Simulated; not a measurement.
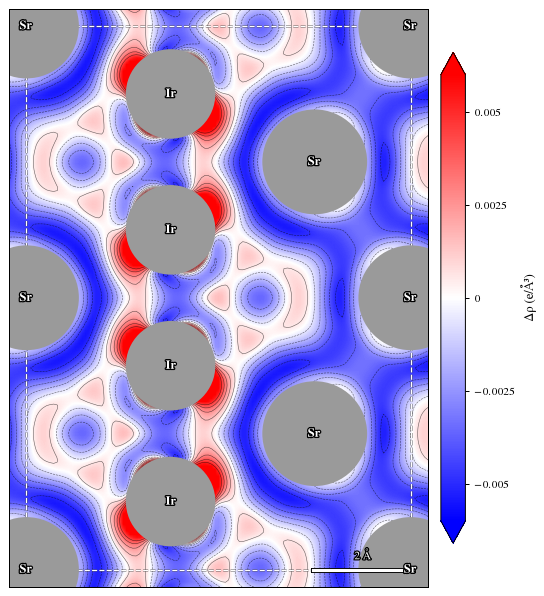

SrIr₂: difference of two self-consistent densities at the same geometry, ρ(r2SCAN) − ρ(PBE), on the (011) plane of the conventional cell. Grey discs cover the cores, where the PAW densities can't be compared. Cores are masked to 1.0 Å (Sr) and 0.9 Å (Ir).

Space group Fd-3m. Spin-orbit coupling, left out here, splits and shifts the levels of such heavy elements, by tenths of an eV up to several eV.

Both runs: unnamed code, scalar-relativistic, plane waves and PAW, same cutoff, k-points and PAW files (made with PBE).

```yaml
crystal:
  lattice:
    - [7.70000, 0.00000, 0.00000]
    - [0.00000, 7.70000, 0.00000]
    - [0.00000, 0.00000, 7.70000]
  atoms:
    - { symbol: Sr, position: [0.50000, 0.00000, 0.00000] }
    - { symbol: Sr, position: [0.00000, 0.50000, 0.00000] }
    - { symbol: Sr, position: [0.00000, 0.00000, 0.50000] }
    - { symbol: Sr, position: [0.50000, 0.50000, 0.50000] }
    - { symbol: Sr, position: [0.75000, 0.25000, 0.25000] }
    - { symbol: Sr, position: [0.25000, 0.75000, 0.25000] }
    - { symbol: Sr, position: [0.25000, 0.25000, 0.75000] }
    - { symbol: Sr, position: [0.75000, 0.75000, 0.75000] }
    - { symbol: Ir, position: [0.12500, 0.12500, 0.12500] }
    - { symbol: Ir, position: [0.62500, 0.62500, 0.12500] }
    - { symbol: Ir, position: [0.62500, 0.12500, 0.62500] }
    - { symbol: Ir, position: [0.12500, 0.62500, 0.62500] }
    - { symbol: Ir, position: [0.12500, 0.37500, 0.37500] }
    - { symbol: Ir, position: [0.62500, 0.87500, 0.37500] }
    - { symbol: Ir, position: [0.62500, 0.37500, 0.87500] }
    - { symbol: Ir, position: [0.12500, 0.87500, 0.87500] }
    - { symbol: Ir, position: [0.37500, 0.37500, 0.12500] }
    - { symbol: Ir, position: [0.87500, 0.87500, 0.12500] }
    - { symbol: Ir, position: [0.87500, 0.37500, 0.62500] }
    - { symbol: Ir, position: [0.37500, 0.87500, 0.62500] }
    - { symbol: Ir, position: [0.37500, 0.12500, 0.37500] }
    - { symbol: Ir, position: [0.87500, 0.62500, 0.37500] }
    - { symbol: Ir, position: [0.87500, 0.12500, 0.87500] }
    - { symbol: Ir, position: [0.37500, 0.62500, 0.87500] }
```

What differs between the two levels of theory?

Answer. Against PBE, and outside the masked cores, the largest gain lies at the edge of the masked core of Ir, and the largest loss, 0.006 e/Å³, lies 1.4 Å from a strontium nucleus and 1.8 Å from an iridium one.
Bader charges are Sr +1.27 and Ir −0.64 e with PBE and Sr +1.33 and Ir −0.67 e with r2SCAN. Among metals such charges hang on how the charge between the atoms is shared out.
At this volume the pressure is 3 GPa with PBE and 0 GPa with r2SCAN.

Of two timed runs behind this (inputs of 6 atoms), the shorter took 22 s of wall time and the longer 27 s, on 2 threads of Arm Neoverse V1. Launch command: `dft run input.yaml --threads 2 --pin off --max-ram 4096MiB --backend cpu --events-out ev --progress --plain --runs-dir out`. The hosts were shared with other jobs. The program was a development build.
